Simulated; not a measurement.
Geometry relaxation of Ru (part 1 of 2)

System: Ru (Cmcm, 4 atoms in the cell).
Method: DFT LDA, scalar-relativistic, plane waves, PAW, no spin polarisation.

The structure derives from a Materials Project entry. It belongs to a series of runs on one base structure; here: film's bulk on the substrate's plane, third vector and atoms relaxed. Figures and captions count atoms from 1; the log counts them from 0 in places.

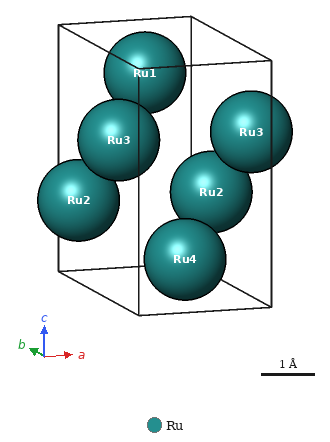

*The starting structure (spheres-only view of the reduced cell, seen slightly off an axis; atoms are numbered from 1 in the order of the input).*

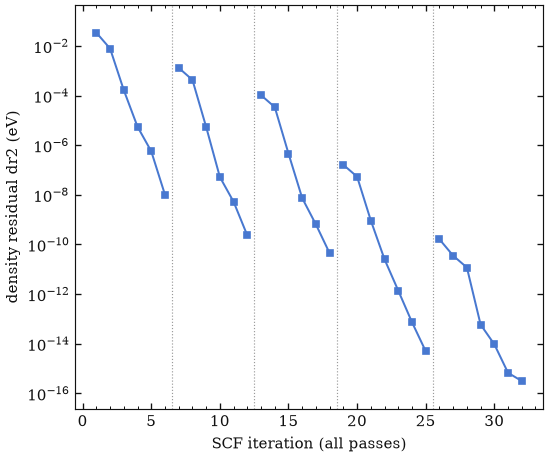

*Convergence of the self-consistent field: density residual dr2 against the SCF iteration. The dotted lines part the SCF passes of the relaxation: geometry steps, rejected trials and re-solves on a re-selected basis.*

The 5 passes take 6 to 7 iterations each, 32 in all.

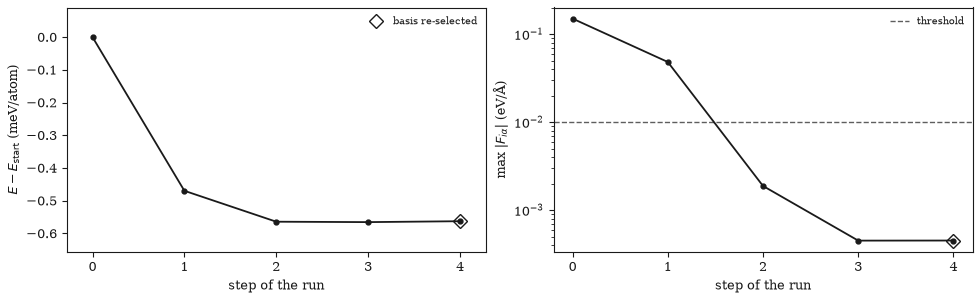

*Progress of the relaxation, step by step (the first geometry is step 0 here and step 1 in the log).*

The largest moves relative to the cell, 0.007 Å, are those of Ru1, Ru2, Ru3 and Ru4. Cell: a 2.728 → 2.726 Å (−0.1 %), b stays at 3.962 Å, c 4.810 → 4.808 Å (0.0 %). Volume −0.1 %. Among the contacts that change: Ru1–Ru3 2.522 → 2.530 Å, Ru1–Ru4 2.549 → 2.543 Å. The space group, which depends on the tolerance, stays Cmcm (No. 63). Over 3 geometry steps the energy falls by 0.6 meV per atom. The largest force component goes from 0.15 to 0.00045 eV/Å. The pressure goes from 7.71 to 8.01 GPa. A last SCF at the same geometry on a re-selected plane-wave basis shifts the energy by +0.0 meV per atom. (Atoms are counted from 1 in the order of the input.)

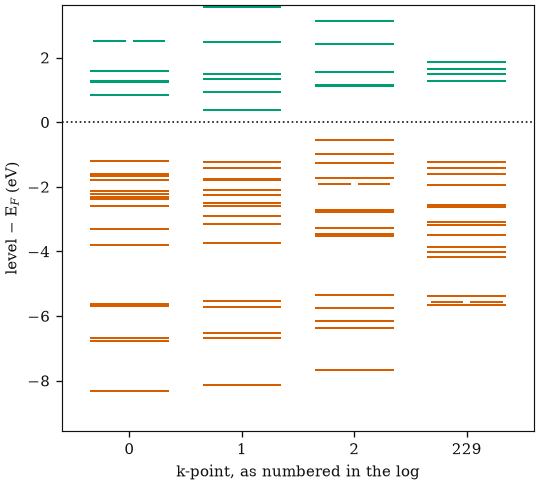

*Kohn–Sham levels near the Fermi level (dotted) at the few k-points that the log prints; levels within 0.02 eV of each other stand side by side.*

The system is metallic on the full mesh.

The input that produced these results follows, with the program's output.

**Input**
```yaml
crystal:
  lattice:
    - [3.9621891213, 0.0, 0.0]
    - [0.0, 5.603381592, 0.0]
    - [0.0, 1.400845398, 2.3406084134]
  atoms:
    - { symbol: Ru, position: [0.25, 0.1666666667, 0.3333333333] }
    - { symbol: Ru, position: [0.25, 0.6666666667, 0.3333333333] }
    - { symbol: Ru, position: [0.75, 0.3333333333, 0.6666666667] }
    - { symbol: Ru, position: [0.75, 0.8333333333, 0.6666666667] }
basis:
  ecutwfc: 420
kpoints:
  mp_grid: { grid: [9, 6, 15] }
hamiltonian:
  xc: lda
scf:
  occupations: { method: gaussian, width: 0.1 }
output:
  forces: true
  stress: true
  eigenvalues: true
relax:
  adjacent_minimum: "off"
  f_tol: 0.01
  max_steps: 50
  cell: { fix: [a, b, gamma], stress_tol: 0.1 }
```

Run as:
```bash
dft run input.yaml --threads 4 --pin off --max-ram 8192MiB --backend cpu --events-out ev --progress --plain --runs-dir out
```

**Output**
```
Engine: dft, x86_64-unknown-linux-gnu
Pseudopotentials: kind: paw
Pseudopotential: Ru, paw, valence charge 16, recommended cutoff 420 eV (normal), Ru.paw
Functional definition: SPW92
  exchange = slater_x
  correlation = pw_c
Crystal: 4 atoms, lattice volume = 51.965 Å³
Basis set: ecut = 420 eV, 1013 PW (Γ)
Bands: 39, of which v1, the nominal top of the filled ones, is band 32 counted from 1 (31 counted from 0)
Symmetry: 8 space group operations
Space group: Cmcm (ITA 63), of the structure as read, at distance tolerance 3.7e-5 Å
k-points: 230 of 810
Non-local potential: Ru, projectors of the file, l = 0: 3, l = 1: 2, l = 2: 2, l = 3: 1
PAW form: soft (Blöchl's): semilocal exchange-correlation on the pseudo side does not see the compensation charge
PAW frozen core: Ru, regenerated for the run's functional, and the local potential with it (the file was generated under x = pbe(κ = 0.804, μ = 0.2195149727645171), c = pbe(β = 0.06672455060314922))
PAW one-centre angular grid: Ru, 590 points (default); XC on 64 Gauss nodes
Initial density: superposition of atomic densities (neutral atoms: chi_scale 0, normalization atom), corrected by the library's trained network
Initial wavefunctions: pseudopotential atomic-orbital guess
Functional: x = slater, c = lda
SCF iter   1: F=—  HF=-23032.707369 eV  |F-HF|=—  |Δ(HF+E_count)|=         —  Δρ=1.21e-2  dr2=3.42e-2  ethr=1.77e-3  ⟨swp⟩=5.4  Hψ=32462  notcnv=0
preconditioner: auto → Kerker (q_TF=auto, 2.825 Å⁻¹)  [metal: Δε(μ)=0.006 eV  Ē_g=5.656 eV  σ=0.100 eV  W_gap=0.03  n_scr=20 (ndim 8)  ℏωp=29.1 eV  f_vac=0.000  D(μ)=2.65/eV (n_scr^D=20)]
SCF iter   2: F=—  HF=-23032.702273 eV  |F-HF|=—  |Δ(HF+E_count)|=   5.10e-3  Δρ=6.26e-3  dr2=7.85e-3  ethr=5.34e-5  ⟨swp⟩=2.4  Hψ=15916  notcnv=0
SCF iter   3: F=—  HF=-23032.701169 eV  |F-HF|=—  |Δ(HF+E_count)|=   1.10e-3  Δρ=8.36e-4  dr2=1.65e-4  ethr=1.23e-5  ⟨swp⟩=2.0  Hψ=12431  notcnv=0
SCF iter   4: F=—  HF=-23032.701163 eV  |F-HF|=—  |Δ(HF+E_count)|=   5.48e-6  Δρ=1.14e-4  dr2=5.54e-6  ethr=2.58e-7  ⟨swp⟩=2.0  Hψ=12629  notcnv=0
SCF iter   5: F=—  HF=-23032.701158 eV  |F-HF|=—  |Δ(HF+E_count)|=   4.91e-6  Δρ=3.49e-5  dr2=5.68e-7  ethr=8.65e-9  ⟨swp⟩=2.0  Hψ=15459  notcnv=0
SCF iter   6: F=-23032.701158 eV  HF=-23032.701158 eV  |F-HF|=6.84e-10  |Δ(HF+E_count)|=   1.89e-7  Δρ=5.57e-6  dr2=1.01e-8  ethr=1.56e-10  ⟨swp⟩=7.4  Hψ=35718  notcnv=0
SCF 1 converged in 6 iterations: F = -23032.701158 eV  dr2 = 1.01e-8
  greatest PAW one-centre occupation: 0.999 electrons in one spin orbital (limit 2), on the Ru atom at site 3 (counted from 0), in its partial waves of l = 0
relax step   1: F+E_penalty+E_count = -23032.70115822 eV  Δ(F+E_penalty+E_count) = +0.000e0 eV  max|allowed force component| = 1.501e-1 eV/Å  Δτ_max = 0.0000 Å  P = +7.710 GPa  Ω = 51.965 Å³  fix = [a, b, gamma]  reactions: a +36.108, b -12.806 GPa  (6 SCF iters, dr2 threshold 1.00e-7 eV, accepted)
Crystal: 4 atoms, lattice volume = 51.845 Å³
Basis set: ecut = 420 eV, 1005 PW (Γ)
Initial density: handed on by an earlier stage of this run
Initial wavefunctions: those handed on with the density
iter 1 solved again at ethr=1.80e-6 eV; its pass at ethr=3.10e-3 eV (dr2=1.15e-3 eV) is discarded
SCF iter   1: F=—  HF=-23032.703540 eV  |F-HF|=—  |Δ(HF+E_count)|=         —  Δρ=2.00e-3  dr2=1.31e-3  ethr=1.80e-6  ⟨swp⟩=2.0  Hψ=37386  notcnv=0
preconditioner: auto → Kerker (q_TF=auto, 2.826 Å⁻¹)  [metal: Δε(μ)=0.003 eV  Ē_g=5.651 eV  σ=0.100 eV  W_gap=0.02  n_scr=20 (ndim 8)  ℏωp=29.2 eV  f_vac=0.000  D(μ)=2.60/eV (n_scr^D=20)]
SCF iter   2: F=—  HF=-23032.703209 eV  |F-HF|=—  |Δ(HF+E_count)|=   3.31e-4  Δρ=1.14e-3  dr2=4.30e-4  ethr=1.80e-6  ⟨swp⟩=1.0  Hψ=8970  notcnv=0
SCF iter   3: F=—  HF=-23032.703039 eV  |F-HF|=—  |Δ(HF+E_count)|=   1.69e-4  Δρ=1.62e-4  dr2=5.45e-6  ethr=6.71e-7  ⟨swp⟩=2.0  Hψ=12676  notcnv=0
SCF iter   4: F=—  HF=-23032.703037 eV  |F-HF|=—  |Δ(HF+E_count)|=   2.12e-6  Δρ=1.76e-5  dr2=5.21e-8  ethr=8.52e-9  ⟨swp⟩=2.0  Hψ=13301  notcnv=0
iter 5 did not close the SCF: its close was put off for the readings that it lacked (scf_convergence_deferred on its scf_iter line)
SCF iter   5: F=-23032.703037 eV  HF=-23032.703037 eV  |F-HF|=3.64e-11  |Δ(HF+E_count)|=   2.11e-8  Δρ=5.31e-6  dr2=5.26e-9  ethr=8.14e-11  ⟨swp⟩=2.0  Hψ=16363  notcnv=0
SCF iter   6: F=-23032.703037 eV  HF=-23032.703037 eV  |F-HF|=2.91e-11  |Δ(HF+E_count)|=  4.51e-10  Δρ=9.41e-7  dr2=2.31e-10  ethr=8.22e-12  ⟨swp⟩=1.0  Hψ=24256  notcnv=0
SCF 2 converged in 6 iterations: F = -23032.703037 eV  dr2 = 2.31e-10
relax step   2: F+E_penalty+E_count = -23032.70303727 eV  Δ(F+E_penalty+E_count) = -1.879e-3 eV  max|allowed force component| = 4.820e-2 eV/Å  Δτ_max = 0.0099 Å  P = +8.490 GPa  Ω = 51.845 Å³  energy of the carried Pulay correction = +2.196e-5 eV  fix = [a, b, gamma]  reactions: a +36.717, b -11.911 GPa  (6 SCF iters, dr2 threshold 4.00e-7 eV, accepted)
Crystal: 4 atoms, lattice volume = 51.924 Å³
iter 1 solved again at ethr=1.49e-7 eV; its pass at ethr=3.10e-3 eV (dr2=9.56e-5 eV) is discarded
SCF iter   1: F=—  HF=-23032.703455 eV  |F-HF|=—  |Δ(HF+E_count)|=         —  Δρ=5.35e-4  dr2=1.04e-4  ethr=1.49e-7  ⟨swp⟩=2.7  Hψ=37111  notcnv=0
preconditioner: auto → Kerker (q_TF=auto, 2.825 Å⁻¹)  [metal: Δε(μ)=0.003 eV  Ē_g=5.639 eV  σ=0.100 eV  W_gap=0.02  n_scr=20 (ndim 8)  ℏωp=29.2 eV  f_vac=0.000  D(μ)=2.59/eV (n_scr^D=20)]
SCF iter   2: F=—  HF=-23032.703429 eV  |F-HF|=—  |Δ(HF+E_count)|=   2.66e-5  Δρ=3.08e-4  dr2=3.43e-5  ethr=1.49e-7  ⟨swp⟩=1.0  Hψ=8970  notcnv=0
SCF iter   3: F=—  HF=-23032.703415 eV  |F-HF|=—  |Δ(HF+E_count)|=   1.37e-5  Δρ=4.46e-5  dr2=4.61e-7  ethr=5.37e-8  ⟨swp⟩=2.0  Hψ=12678  notcnv=0
iter 4 did not close the SCF: its close was put off for the readings that it lacked (scf_convergence_deferred on its scf_iter line)
SCF iter   4: F=-23032.703415 eV  HF=-23032.703415 eV  |F-HF|=1.39e-9  |Δ(HF+E_count)|=   1.21e-7  Δρ=5.69e-6  dr2=7.38e-9  ethr=7.20e-10  ⟨swp⟩=2.0  Hψ=13117  notcnv=0
iter 5 did not close the SCF: its close was put off for the readings that it lacked (scf_convergence_deferred on its scf_iter line)
SCF iter   5: F=-23032.703415 eV  HF=-23032.703415 eV  |F-HF|=2.18e-11  |Δ(HF+E_count)|=  7.13e-10  Δρ=1.84e-6  dr2=6.39e-10  ethr=1.15e-11  ⟨swp⟩=2.0  Hψ=16372  notcnv=0
SCF iter   6: F=-23032.703415 eV  HF=-23032.703415 eV  |F-HF|=1.46e-11  |Δ(HF+E_count)|=  7.28e-11  Δρ=3.54e-7  dr2=4.43e-11  ethr=1.00e-12  ⟨swp⟩=1.0  Hψ=23806  notcnv=0
SCF 3 converged in 6 iterations: F = -23032.703415 eV  dr2 = 4.43e-11
relax step   3: F+E_penalty+E_count = -23032.70341490 eV  Δ(F+E_penalty+E_count) = -3.776e-4 eV  max|allowed force component| = 1.878e-3 eV/Å  Δτ_max = 0.0025 Å  P = +7.942 GPa  Ω = 51.924 Å³  energy of the carried Pulay correction = +7.527e-6 eV  fix = [a, b, gamma]  reactions: a +36.255, b -12.328 GPa  (6 SCF iters, dr2 threshold 4.00e-7 eV, accepted)
Crystal: 4 atoms, lattice volume = 51.914 Å³
Basis set: ecut = 420 eV, 1009 PW (Γ)
iter 1 solved again at ethr=6.35e-10 eV; its pass at ethr=3.10e-3 eV (dr2=4.07e-7 eV) is discarded
```

The LDA cell relaxation behind this (4 atoms in its input) needed 14 s of wall time on 4 threads of Intel Xeon 6975P-C (Granite Rapids), with a peak memory of 0.65 GiB. The host was shared, so the time is rough. The program was a development build.
